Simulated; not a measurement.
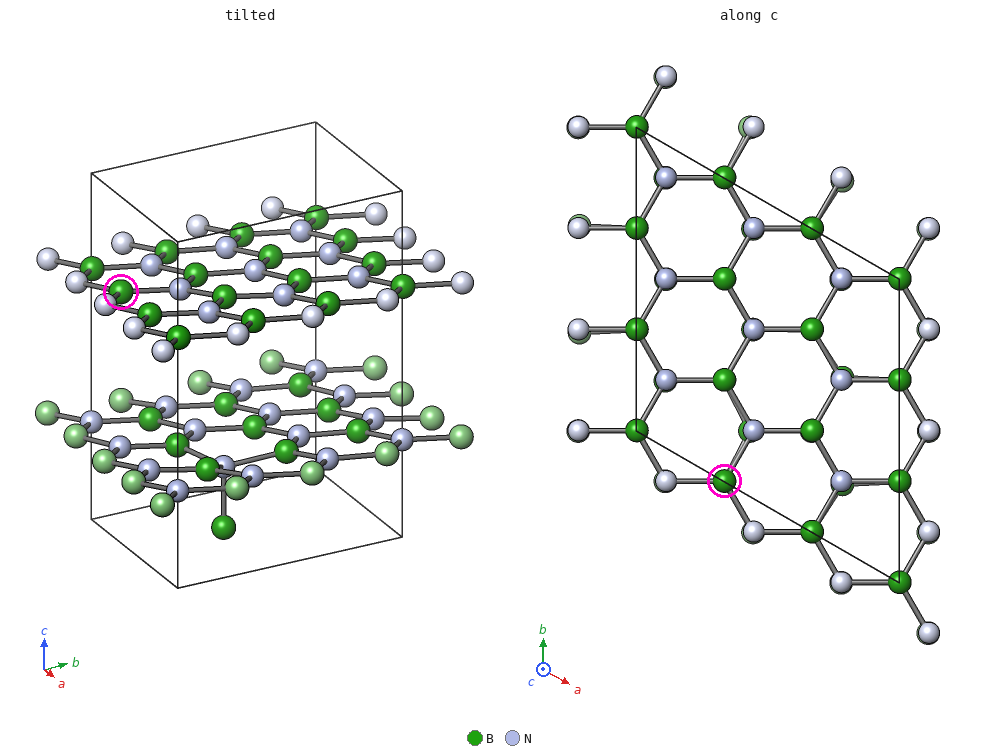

Ball-and-stick model, viewed slightly off an axis and along the c axis. The edges of the simulation cell are marked. Atoms of adjacent cells appear where they bond to atoms in the box, in fainter colours.

The box has a = 7.54 Å, b = 7.54 Å, c = 8.34 Å, α = 90.00°, β = 90.00°, γ = 120.00°.

The bonds drawn are B–N up to 1.80 Å (cut-off distances).

The composition is B19N18.

### Describe the bonded network.

The contacts within bonding distance build BN and B10N9 layers parallel to (001).

### Give the element and the coordination of the marked atom.

It is a boron atom, bonded to three N in a trigonal planar arrangement at about 1.4 Å.

Provenance: a structure listed in the Materials Project, repeated into a supercell with a point defect put in. The atoms were relaxed in a fixed cell with DFT PBE, scalar-relativistic, plane waves, PAW.

Time and hardware: a run of the PBE relaxation behind this (37 atoms in its input) took 93 s (wall time) on 4 threads of Intel Xeon 6975P-C (Granite Rapids), with a peak memory of 1.7 GiB. The host was shared, and the program was a development build.
